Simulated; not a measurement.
Geometry relaxation, with input and output: Ta (part 1 of 2)

System: Ta (P6₃22, 8 atoms in the cell).
Method: DFT PBEsol, scalar-relativistic, plane waves, PAW, no spin polarisation.

The structure derives from a Materials Project entry.

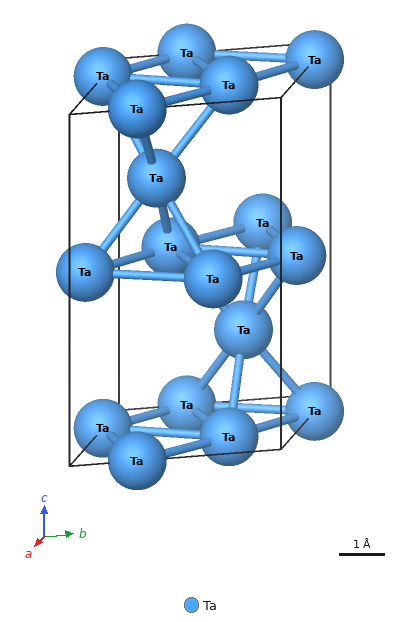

**Figure 1.** The structure as given in the input (ball-and-stick view of the cell of the calculation, seen slightly off an axis). An atom can appear more than once, as a periodic image. Near neighbours in the periodic cell (some may lie outside the picture): Ta has 8 Ta at 2.66 to 2.93 Å; Ta has 6 Ta at 2.66 Å.

Key numbers:

```tsv
quantity	value
outcome	converged
space group (tolerance 0.01 Å)	P6₃22 (182)
electrons treated	104
free energy	−78440.7776 eV
Fermi energy	14.382 eV
gap on the k-point mesh	none (metallic)
pressure	0.00 GPa
final volume	179.05 Å³
largest force (length of the vector) at the end	under 0.001 eV/Å
final cell	a = 4.970 Å, b = 4.970 Å, c = 8.368 Å, α = 90.00°, β = 90.00°, γ = 120.00°
hardware	2 threads of Intel Xeon (Granite Rapids), 32 GiB of memory available, shared host
wall time	2.1 min (CPU time 4.2 min)
peak memory	0.93 GiB
```

Spin–orbit coupling is left out, which matters for Ta.

Input file:
```yaml
crystal:
  lattice:
    - [4.9834880809, 0.0, 0.0]
    - [-2.4917440405, 4.3158272775, 0.0]
    - [0.0, 0.0, 8.20274664]
  atoms:
    - { symbol: Ta, position: [0.0, 0.32081931, 0.0] }
    - { symbol: Ta, position: [0.32081931, 0.0, 0.0] }
    - { symbol: Ta, position: [0.67918069, 0.67918069, 0.0] }
    - { symbol: Ta, position: [0.0, 0.67918069, 0.5] }
    - { symbol: Ta, position: [0.67918069, 0.0, 0.5] }
    - { symbol: Ta, position: [0.32081931, 0.32081931, 0.5] }
    - { symbol: Ta, position: [0.66666667, 0.33333333, 0.75] }
    - { symbol: Ta, position: [0.33333333, 0.66666667, 0.25] }
basis:
  ecutwfc: 420
kpoints:
  mp_grid: { grid: [12, 12, 6] }
hamiltonian:
  xc: pbesol
scf:
  occupations: { method: gaussian, width: 0.1 }
output:
  forces: true
  stress: true
  eigenvalues: true
relax:
  adjacent_minimum: "off"
  f_tol: 0.005
  max_steps: 80
  cell: { stress_tol: 0.05 }
```

Launched with:
```bash
dft run input.yaml --threads 2 --pin off --max-ram 5120MiB --backend cpu --events-out ev --progress --plain --runs-dir out
```

Output:
```
Engine: dft, x86_64-unknown-linux-gnu
Pseudopotentials: kind: paw
Pseudopotential: Ta, paw, valence charge 13, recommended cutoff 420 eV (normal), Ta.paw
Functional definition: PBEsol
  exchange = pbesol_x
  correlation = pbesol_c
Crystal: 8 atoms, lattice volume = 176.424 Å³
Basis set: ecut = 420 eV, 3429 PW (Γ), exchange–correlation on 72×72×120 points (8 copies of the dense FFT grid, shifted against one another)
Bands: 63, of which v1, the nominal top of the filled ones, is band 52 counted from 1 (51 counted from 0)
Symmetry: 12 space group operations
Space group: P6322 (ITA 182), of the structure as read, at distance tolerance 5.6e-5 Å
k-points: 76 of 864 (time reversal used)
Non-local potential: Ta, projectors of the file, l = 0: 3, l = 1: 2, l = 2: 2, l = 3: 1
PAW form: soft (Blöchl's): semilocal exchange-correlation on the pseudo side does not see the compensation charge
PAW frozen core: Ta, regenerated for the run's functional, and the local potential with it (the file was generated under x = pbe(κ = 0.804, μ = 0.2195149727645171), c = pbe(β = 0.06672455060314922))
PAW one-centre angular grid: Ta, 590 points (default); XC on 64 Gauss nodes
Initial density: superposition of atomic densities (neutral atoms: chi_scale 0, normalization atom), corrected by the library's trained network
Initial wavefunctions: pseudopotential atomic-orbital guess
Functional: x = pbesol(κ = 0.804, μ = 0.12345679012345678), c = pbesol(β = 0.046)
SCF iter   1: F=—  HF=-78440.786160 eV  |F-HF|=—  |Δ(HF+E_count)|=         —  Δρ=6.50e-3  dr2=1.22e-1  ethr=1.77e-3  ⟨swp⟩=6.5  Hψ=19718  notcnv=0
preconditioner: auto → Kerker (q_TF=auto, 2.498 Å⁻¹)  [metal: Δε(μ)=0.008 eV  Ē_g=3.517 eV  σ=0.100 eV  W_gap=0.05  n_scr=36 (ndim 8)  ℏωp=17.7 eV  f_vac=0.000  D(μ)=8.78/eV (n_scr^D=84)]
SCF iter   2: F=—  HF=-78440.769017 eV  |F-HF|=—  |Δ(HF+E_count)|=   1.71e-2  Δρ=3.64e-3  dr2=3.71e-2  ethr=1.17e-4  ⟨swp⟩=1.2  Hψ=5576  notcnv=0  defer=1
SCF iter   3: F=—  HF=-78440.760035 eV  |F-HF|=—  |Δ(HF+E_count)|=   8.98e-3  Δρ=6.23e-4  dr2=1.33e-3  ethr=3.57e-5  ⟨swp⟩=2.0  Hψ=6023  notcnv=0  defer=1
SCF iter   4: F=—  HF=-78440.759755 eV  |F-HF|=—  |Δ(HF+E_count)|=   2.80e-4  Δρ=2.56e-4  dr2=2.50e-4  ethr=1.28e-6  ⟨swp⟩=2.0  Hψ=5829  notcnv=0  defer=1
SCF iter   5: F=—  HF=-78440.759692 eV  |F-HF|=—  |Δ(HF+E_count)|=   6.24e-5  Δρ=6.51e-5  dr2=1.02e-5  ethr=2.40e-7  ⟨swp⟩=2.0  Hψ=5890  notcnv=0  defer=1
SCF iter   6: F=—  HF=-78440.759509 eV  |F-HF|=—  |Δ(HF+E_count)|=   1.83e-4  Δρ=1.27e-5  dr2=2.74e-7  ethr=9.84e-9  ⟨swp⟩=2.0  Hψ=5989  notcnv=0  defer=1
SCF iter   7: F=-78440.759509 eV  HF=-78440.759509 eV  |F-HF|=6.55e-10  |Δ(HF+E_count)|=   9.68e-8  Δρ=2.65e-6  dr2=1.68e-8  ethr=9.62e-11  ⟨swp⟩=11.3  Hψ=19074  notcnv=0
SCF 1 converged in 7 iterations: F = -78440.759509 eV  dr2 = 1.68e-8
  greatest PAW one-centre occupation: 1.000 electrons in one spin orbital (limit 2), on the Ta atom at site 7 (counted from 0), in its partial waves of l = 0
relax step   1: F+E_penalty+E_count = -78440.75950903 eV  Δ(F+E_penalty+E_count) = +0.000e0 eV  max|allowed force component| = 2.624e-2 eV/Å  Δτ_max = 0.0000 Å  P = +1.493 GPa  Ω = 176.424 Å³  (7 SCF iters, dr2 threshold 1.00e-7 eV, accepted)
Crystal: 8 atoms, lattice volume = 182.160 Å³
Basis set: ecut = 420 eV, 3573 PW (Γ), exchange–correlation on 72×72×120 points (8 copies of the dense FFT grid, shifted against one another)
Initial density: handed on by an earlier stage of this run
Initial wavefunctions: those handed on with the density
iter 1 solved again at ethr=2.29e-5 eV; its pass at ethr=3.10e-3 eV (dr2=2.38e-2 eV) is discarded
SCF iter   1: F=—  HF=-78440.747998 eV  |F-HF|=—  |Δ(HF+E_count)|=         —  Δρ=2.29e-3  dr2=2.29e-2  ethr=2.29e-5  ⟨swp⟩=1.0  Hψ=22229  notcnv=0
preconditioner: auto → Kerker (q_TF=auto, 2.485 Å⁻¹)  [metal: Δε(μ)=0.005 eV  Ē_g=3.394 eV  σ=0.100 eV  W_gap=0.03  n_scr=36 (ndim 8)  ℏωp=17.4 eV  f_vac=0.000  D(μ)=9.56/eV (n_scr^D=98)]
SCF iter   2: F=—  HF=-78440.744700 eV  |F-HF|=—  |Δ(HF+E_count)|=   3.30e-3  Δρ=1.36e-3  dr2=8.82e-3  ethr=2.21e-5  ⟨swp⟩=1.0  Hψ=4788  notcnv=0
SCF iter   3: F=—  HF=-78440.742094 eV  |F-HF|=—  |Δ(HF+E_count)|=   2.61e-3  Δρ=3.17e-4  dr2=4.72e-4  ethr=8.48e-6  ⟨swp⟩=2.0  Hψ=6121  notcnv=0
SCF iter   4: F=—  HF=-78440.741802 eV  |F-HF|=—  |Δ(HF+E_count)|=   2.92e-4  Δρ=1.09e-4  dr2=2.86e-5  ethr=4.54e-7  ⟨swp⟩=2.0  Hψ=6124  notcnv=0
SCF iter   5: F=—  HF=-78440.741802 eV  |F-HF|=—  |Δ(HF+E_count)|=   1.38e-7  Δρ=2.21e-5  dr2=9.06e-7  ethr=2.75e-8  ⟨swp⟩=2.0  Hψ=5331  notcnv=0
SCF iter   6: F=-78440.741802 eV  HF=-78440.741802 eV  |F-HF|=4.80e-9  |Δ(HF+E_count)|=   3.71e-7  Δρ=4.24e-6  dr2=4.08e-8  ethr=7.69e-10  ⟨swp⟩=7.5  Hψ=18987  notcnv=0
SCF 2 converged in 6 iterations: F = -78440.741802 eV  dr2 = 4.08e-8
relax step   2: F+E_penalty+E_count = -78440.74180242 eV  Δ(F+E_penalty+E_count) = +1.771e-2 eV  max|allowed force component| = 1.443e-2 eV/Å  Δτ_max = 0.0069 Å  P = -2.568 GPa  Ω = 182.160 Å³  energy of the carried Pulay correction = -1.450e-3 eV  (6 SCF iters, dr2 threshold 8.00e-7 eV, rejected (line search))
Crystal: 8 atoms, lattice volume = 178.304 Å³
Basis set: ecut = 420 eV, 3453 PW (Γ), exchange–correlation on 72×72×120 points (8 copies of the dense FFT grid, shifted against one another)
iter 1 solved again at ethr=7.70e-6 eV; its pass at ethr=3.10e-3 eV (dr2=8.01e-3 eV) is discarded
SCF iter   1: F=—  HF=-78440.774230 eV  |F-HF|=—  |Δ(HF+E_count)|=         —  Δρ=1.31e-3  dr2=7.92e-3  ethr=7.70e-6  ⟨swp⟩=1.8  Hψ=21243  notcnv=0
preconditioner: auto → Kerker (q_TF=auto, 2.494 Å⁻¹)  [metal: Δε(μ)=0.018 eV  Ē_g=3.467 eV  σ=0.100 eV  W_gap=0.10  n_scr=36 (ndim 8)  ℏωp=17.6 eV  f_vac=0.000  D(μ)=9.14/eV (n_scr^D=98)]
SCF iter   2: F=—  HF=-78440.773017 eV  |F-HF|=—  |Δ(HF+E_count)|=   1.21e-3  Δρ=8.21e-4  dr2=3.42e-3  ethr=7.62e-6  ⟨swp⟩=1.0  Hψ=4788  notcnv=0
SCF iter   3: F=—  HF=-78440.771916 eV  |F-HF|=—  |Δ(HF+E_count)|=   1.10e-3  Δρ=1.93e-4  dr2=1.27e-4  ethr=3.29e-6  ⟨swp⟩=2.0  Hψ=6230  notcnv=0
SCF iter   4: F=—  HF=-78440.771886 eV  |F-HF|=—  |Δ(HF+E_count)|=   3.00e-5  Δρ=5.16e-5  dr2=4.26e-6  ethr=1.22e-7  ⟨swp⟩=2.0  Hψ=6249  notcnv=0
SCF iter   5: F=—  HF=-78440.771717 eV  |F-HF|=—  |Δ(HF+E_count)|=   1.69e-4  Δρ=1.18e-5  dr2=2.82e-7  ethr=4.09e-9  ⟨swp⟩=2.0  Hψ=6146  notcnv=0
SCF iter   6: F=—  HF=-78440.771717 eV  |F-HF|=—  |Δ(HF+E_count)|=   9.18e-8  Δρ=2.31e-6  dr2=1.13e-8  ethr=2.71e-10  ⟨swp⟩=2.0  Hψ=6058  notcnv=0
SCF iter   7: F=—  HF=-78440.771717 eV  |F-HF|=—  |Δ(HF+E_count)|=   3.36e-9  Δρ=5.73e-7  dr2=8.77e-10  ethr=1.09e-11  ⟨swp⟩=2.0  Hψ=5984  notcnv=0
SCF iter   8: F=—  HF=-78440.771717 eV  |F-HF|=—  |Δ(HF+E_count)|=  2.91e-11  Δρ=1.73e-7  dr2=9.91e-11  ethr=1.00e-12  ⟨swp⟩=6.3  Hψ=18435  notcnv=0
SCF iter   9: F=-78440.771717 eV  HF=-78440.771717 eV  |F-HF|=1.46e-11  |Δ(HF+E_count)|=    0.00e0  Δρ=4.93e-8  dr2=7.94e-12  ethr=1.00e-12  ⟨swp⟩=4.0  Hψ=13638  notcnv=0
SCF 3 converged in 9 iterations: F = -78440.771717 eV  dr2 = 7.94e-12
relax step   3: F+E_penalty+E_count = -78440.77171722 eV  Δ(F+E_penalty+E_count) = -1.221e-2 eV  max|allowed force component| = 8.686e-3 eV/Å  Δτ_max = 0.0044 Å  P = +0.176 GPa  Ω = 178.304 Å³  energy of the carried Pulay correction = -4.804e-4 eV  (9 SCF iters, accepted)
Crystal: 8 atoms, lattice volume = 179.013 Å³
Basis set: ecut = 420 eV, 3477 PW (Γ), exchange–correlation on 72×72×120 points (8 copies of the dense FFT grid, shifted against one another)
iter 1 solved again at ethr=3.28e-5 eV; its pass at ethr=3.10e-3 eV (dr2=3.41e-2 eV) is discarded
SCF iter   1: F=—  HF=-78440.781541 eV  |F-HF|=—  |Δ(HF+E_count)|=         —  Δρ=2.59e-3  dr2=3.42e-2  ethr=3.28e-5  ⟨swp⟩=1.2  Hψ=21503  notcnv=0
preconditioner: auto → Kerker (q_TF=auto, 2.492 Å⁻¹)  [metal: Δε(μ)=0.012 eV  Ē_g=3.455 eV  σ=0.100 eV  W_gap=0.07  n_scr=36 (ndim 8)  ℏωp=17.6 eV  f_vac=0.000  D(μ)=9.46/eV (n_scr^D=98)]
SCF iter   2: F=—  HF=-78440.777848 eV  |F-HF|=—  |Δ(HF+E_count)|=   3.69e-3  Δρ=1.13e-3  dr2=5.89e-3  ethr=3.28e-5  ⟨swp⟩=1.4  Hψ=4858  notcnv=0
SCF iter   3: F=—  HF=-78440.776832 eV  |F-HF|=—  |Δ(HF+E_count)|=   1.02e-3  Δρ=2.39e-4  dr2=1.98e-4  ethr=5.67e-6  ⟨swp⟩=2.0  Hψ=5792  notcnv=0
SCF iter   4: F=—  HF=-78440.776662 eV  |F-HF|=—  |Δ(HF+E_count)|=   1.70e-4  Δρ=6.18e-5  dr2=1.35e-5  ethr=1.91e-7  ⟨swp⟩=2.0  Hψ=6293  notcnv=0
iter 5 did not close the SCF: its close was put off for the readings that it lacked (scf_convergence_deferred on its scf_iter line)
SCF iter   5: F=-78440.776660 eV  HF=-78440.776660 eV  |F-HF|=2.56e-7  |Δ(HF+E_count)|=   1.84e-6  Δρ=1.36e-5  dr2=7.34e-7  ethr=1.29e-8  ⟨swp⟩=2.0  Hψ=6185  notcnv=0
SCF iter   6: F=-78440.776660 eV  HF=-78440.776660 eV  |F-HF|=6.98e-9  |Δ(HF+E_count)|=   1.59e-7  Δρ=4.29e-6  dr2=5.24e-8  ethr=7.06e-10  ⟨swp⟩=5.2  Hψ=19275  notcnv=0
SCF 4 converged in 6 iterations: F = -78440.776660 eV  dr2 = 5.24e-8
relax step   4: F+E_penalty+E_count = -78440.77665972 eV  Δ(F+E_penalty+E_count) = -4.943e-3 eV  max|allowed force component| = 1.056e-2 eV/Å  Δτ_max = 0.0069 Å  P = -0.031 GPa  Ω = 179.013 Å³  energy of the carried Pulay correction = -6.604e-4 eV  (6 SCF iters, dr2 threshold 8.00e-7 eV, accepted)
Crystal: 8 atoms, lattice volume = 179.039 Å³
Basis set: ecut = 420 eV, 3501 PW (Γ), exchange–correlation on 72×72×120 points (8 copies of the dense FFT grid, shifted against one another)
iter 1 solved again at ethr=1.28e-6 eV; its pass at ethr=3.10e-3 eV (dr2=1.33e-3 eV) is discarded
SCF iter   1: F=—  HF=-78440.777155 eV  |F-HF|=—  |Δ(HF+E_count)|=         —  Δρ=4.86e-4  dr2=1.33e-3  ethr=1.28e-6  ⟨swp⟩=2.0  Hψ=20800  notcnv=0
preconditioner: auto → Kerker (q_TF=auto, 2.492 Å⁻¹)  [metal: Δε(μ)=0.010 eV  Ē_g=3.456 eV  σ=0.100 eV  W_gap=0.06  n_scr=36 (ndim 8)  ℏωp=17.6 eV  f_vac=0.000  D(μ)=9.40/eV (n_scr^D=98)]
SCF iter   2: F=—  HF=-78440.777026 eV  |F-HF|=—  |Δ(HF+E_count)|=   1.30e-4  Δρ=1.95e-4  dr2=2.00e-4  ethr=1.28e-6  ⟨swp⟩=1.4  Hψ=4855  notcnv=0
SCF iter   3: F=—  HF=-78440.776989 eV  |F-HF|=—  |Δ(HF+E_count)|=   3.62e-5  Δρ=4.71e-5  dr2=9.06e-6  ethr=1.92e-7  ⟨swp⟩=1.8  Hψ=5157  notcnv=0
SCF iter   4: F=—  HF=-78440.776828 eV  |F-HF|=—  |Δ(HF+E_count)|=   1.62e-4  Δρ=1.49e-5  dr2=9.13e-7  ethr=8.71e-9  ⟨swp⟩=2.0  Hψ=6195  notcnv=0
SCF iter   5: F=—  HF=-78440.776828 eV  |F-HF|=—  |Δ(HF+E_count)|=   9.86e-8  Δρ=3.52e-6  dr2=5.36e-8  ethr=8.78e-10  ⟨swp⟩=2.0  Hψ=6130  notcnv=0
SCF iter   6: F=-78440.776828 eV  HF=-78440.776828 eV  |F-HF|=8.44e-10  |Δ(HF+E_count)|=   9.68e-9  Δρ=7.33e-7  dr2=2.07e-9  ethr=2.04e-11  ⟨swp⟩=6.0  Hψ=17089  notcnv=0
SCF 5 converged in 6 iterations: F = -78440.776828 eV  dr2 = 2.07e-9
relax step   5: F+E_penalty+E_count = -78440.77682758 eV  Δ(F+E_penalty+E_count) = -1.679e-4 eV  max|allowed force component| = 5.266e-3 eV/Å  Δτ_max = 0.0006 Å  P = +0.002 GPa  Ω = 179.039 Å³  energy of the carried Pulay correction = -6.668e-4 eV  (6 SCF iters, dr2 threshold 2.13e-8 eV, accepted)
Crystal: 8 atoms, lattice volume = 179.046 Å³
iter 1 solved again at ethr=4.10e-8 eV; its pass at ethr=3.10e-3 eV (dr2=4.27e-5 eV) is discarded
SCF iter   1: F=—  HF=-78440.776973 eV  |F-HF|=—  |Δ(HF+E_count)|=         —  Δρ=8.55e-5  dr2=4.36e-5  ethr=4.10e-8  ⟨swp⟩=2.0  Hψ=20807  notcnv=0
preconditioner: auto → Kerker (q_TF=auto, 2.492 Å⁻¹)  [metal: Δε(μ)=0.013 eV  Ē_g=3.456 eV  σ=0.100 eV  W_gap=0.07  n_scr=36 (ndim 8)  ℏωp=17.6 eV  f_vac=0.000  D(μ)=9.39/eV (n_scr^D=98)]
SCF iter   2: F=—  HF=-78440.776983 eV  |F-HF|=—  |Δ(HF+E_count)|=   9.68e-6  Δρ=3.30e-5  dr2=6.25e-6  ethr=4.10e-8  ⟨swp⟩=1.3  Hψ=4831  notcnv=0
SCF iter   3: F=—  HF=-78440.776833 eV  |F-HF|=—  |Δ(HF+E_count)|=   1.50e-4  Δρ=7.57e-6  dr2=2.49e-7  ethr=6.01e-9  ⟨swp⟩=1.6  Hψ=5059  notcnv=0
SCF iter   4: F=—  HF=-78440.776833 eV  |F-HF|=—  |Δ(HF+E_count)|=   3.15e-8  Δρ=2.33e-6  dr2=2.02e-8  ethr=2.40e-10  ⟨swp⟩=2.0  Hψ=6226  notcnv=0
iter 5 did not close the SCF: its close was put off for the readings that it lacked (scf_convergence_deferred on its scf_iter line)
SCF iter   5: F=-78440.776833 eV  HF=-78440.776833 eV  |F-HF|=8.00e-10  |Δ(HF+E_count)|=   2.69e-9  Δρ=5.52e-7  dr2=1.26e-9  ethr=1.95e-11  ⟨swp⟩=2.0  Hψ=6083  notcnv=0
SCF iter   6: F=-78440.776833 eV  HF=-78440.776833 eV  |F-HF|=4.37e-11  |Δ(HF+E_count)|=  2.33e-10  Δρ=1.31e-7  dr2=6.25e-11  ethr=1.21e-12  ⟨swp⟩=2.8  Hψ=15583  notcnv=0
SCF 6 converged in 6 iterations: F = -78440.776833 eV  dr2 = 6.25e-11
relax step   6: F+E_penalty+E_count = -78440.77683280 eV  Δ(F+E_penalty+E_count) = -5.218e-6 eV  max|allowed force component| = 8.116e-5 eV/Å  Δτ_max = 0.0002 Å  P = +0.000 GPa  Ω = 179.046 Å³  energy of the carried Pulay correction = -6.686e-4 eV  (6 SCF iters, dr2 threshold 1.73e-9 eV, accepted)
Initial wavefunctions: pseudopotential atomic-orbital guess (no wavefunctions were taken with the density)
iter 1 solved again at ethr=1.87e-7 eV; its pass at ethr=3.10e-3 eV (dr2=1.95e-4 eV) is discarded
SCF iter   1: F=—  HF=-78440.777719 eV  |F-HF|=—  |Δ(HF+E_count)|=         —  Δρ=2.23e-4  dr2=2.06e-6  ethr=1.87e-7  ⟨swp⟩=4.0  Hψ=31883  notcnv=0
preconditioner: auto → Kerker (q_TF=auto, 2.492 Å⁻¹)  [metal: Δε(μ)=0.013 eV  Ē_g=3.457 eV  σ=0.100 eV  W_gap=0.08  n_scr=36 (ndim 8)  ℏωp=17.6 eV  f_vac=0.000  D(μ)=9.38/eV (n_scr^D=98)]
SCF iter   2: F=—  HF=-78440.777627 eV  |F-HF|=—  |Δ(HF+E_count)|=   9.21e-5  Δρ=1.13e-4  dr2=5.33e-7  ethr=1.98e-9  ⟨swp⟩=2.0  Hψ=5487  notcnv=0
SCF iter   3: F=—  HF=-78440.777641 eV  |F-HF|=—  |Δ(HF+E_count)|=   1.39e-5  Δρ=6.80e-7  dr2=3.04e-10  ethr=5.13e-10  ⟨swp⟩=1.0  Hψ=4788  notcnv=0
iter 4 did not close the SCF: its close was put off for the readings that it lacked (scf_convergence_deferred on its scf_iter line)
SCF iter   4: F=-78440.777641 eV  HF=-78440.777641 eV  |F-HF|=4.37e-11  |Δ(HF+E_count)|=  1.31e-10  Δρ=2.37e-7  dr2=4.52e-11  ethr=1.00e-12  ⟨swp⟩=3.0  Hψ=9491  notcnv=0
iter 5 did not close the SCF: its close was put off for the readings that it lacked (scf_convergence_deferred on its scf_iter line)
SCF iter   5: F=-78440.777641 eV  HF=-78440.777641 eV  |F-HF|=1.46e-11  |Δ(HF+E_count)|=  2.91e-11  Δρ=3.30e-8  dr2=4.54e-12  ethr=1.00e-12  ⟨swp⟩=1.0  Hψ=4788  notcnv=0
iter 6 did not close the SCF: its close was put off for the readings that it lacked (scf_convergence_deferred on its scf_iter line)
SCF iter   6: F=-78440.777641 eV  HF=-78440.777641 eV  |F-HF|=2.91e-11  |Δ(HF+E_count)|=  1.46e-11  Δρ=1.44e-8  dr2=9.00e-13  ethr=1.00e-12  ⟨swp⟩=1.0  Hψ=4788  notcnv=0
iter 7 did not close the SCF: its close was put off for the readings that it lacked (scf_convergence_deferred on its scf_iter line)
SCF iter   7: F=-78440.777641 eV  HF=-78440.777641 eV  |F-HF|=1.46e-11  |Δ(HF+E_count)|=    0.00e0  Δρ=4.68e-9  dr2=4.68e-14  ethr=1.00e-12  ⟨swp⟩=1.0  Hψ=4788  notcnv=0
SCF iter   8: F=-78440.777641 eV  HF=-78440.777641 eV  |F-HF|=1.46e-11  |Δ(HF+E_count)|=    0.00e0  Δρ=1.27e-9  dr2=4.33e-15  ethr=1.00e-12  ⟨swp⟩=2.7  Hψ=11273  notcnv=0
SCF 7 converged in 8 iterations: F = -78440.777641 eV  dr2 = 4.33e-15
relax step   7: F+E_penalty+E_count = -78440.77764093 eV  Δ(F+E_penalty+E_count) = -8.081e-4 eV  max|allowed force component| = 9.418e-5 eV/Å  Δτ_max = 0.0000 Å  P = +0.005 GPa  Ω = 179.046 Å³  stress off target by 1.33e-2 GPa  SCF on the basis re-selected at this cell (its energy is not comparable with the rows above)  (8 SCF iters)
```

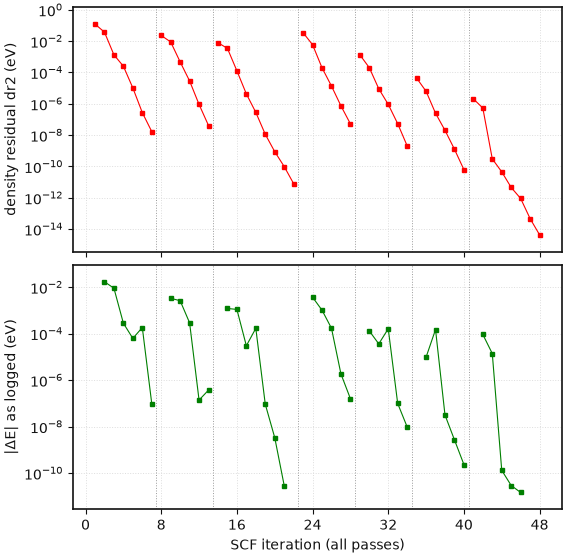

**Figure 2.** Convergence of the self-consistent field: density residual dr2 and size of the energy change against the SCF iteration. The dotted lines part the SCF passes of the relaxation: geometry steps, rejected trials and re-solves on a re-selected basis. The 7 passes take 6 to 9 iterations each, 48 in all.
